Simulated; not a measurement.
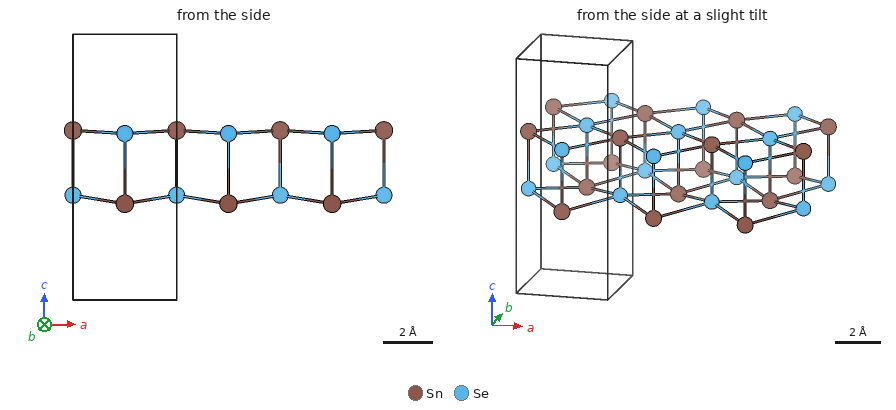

A ball-and-stick picture of a periodic sheet, seen from the side and from the side at a slight tilt. The surface normal points up in side views; the box is the simulation cell. 3×2 cells are drawn in the plane, with atoms at the edges repeated.

The cell holds 2 Sn, 2 Se.

**What is the slab's thickness, atom centre to atom centre?**

About 3.0 Å from the lowest to the highest atom, with about 8 Å of vacuum to the next image.

**How do the atoms link up?**

The Sn atoms are each bonded to five Se in a distorted square pyramidal arrangement at about 2.7 to 3.1 Å. Se bonds to five Sn in a distorted square pyramidal arrangement at about 2.7 to 3.1 Å. The contacts within bonding distance build SnSe layers parallel to the surface.

The structure was taken from a structure listed in the Materials Project. The cell was then strained or its atoms displaced on purpose. An electronic-structure calculation with the program was run on it.

At this level of theory the run's own cell isn't at rest (forces up to 1.0 eV/Å), so its distances can differ from those at equilibrium, the more so the softer the solid.

The r2SCAN single point behind this (4 atoms in its input) took 17 s of wall time on one thread of Intel Xeon 6975P-C (Granite Rapids), with a peak memory of 0.83 GiB. Command: `dft run input.yaml --threads 1 --pin off --max-ram 2560MiB --backend cpu --events-out ev --progress --plain --runs-dir out`. The host was shared, and the program was a development build.
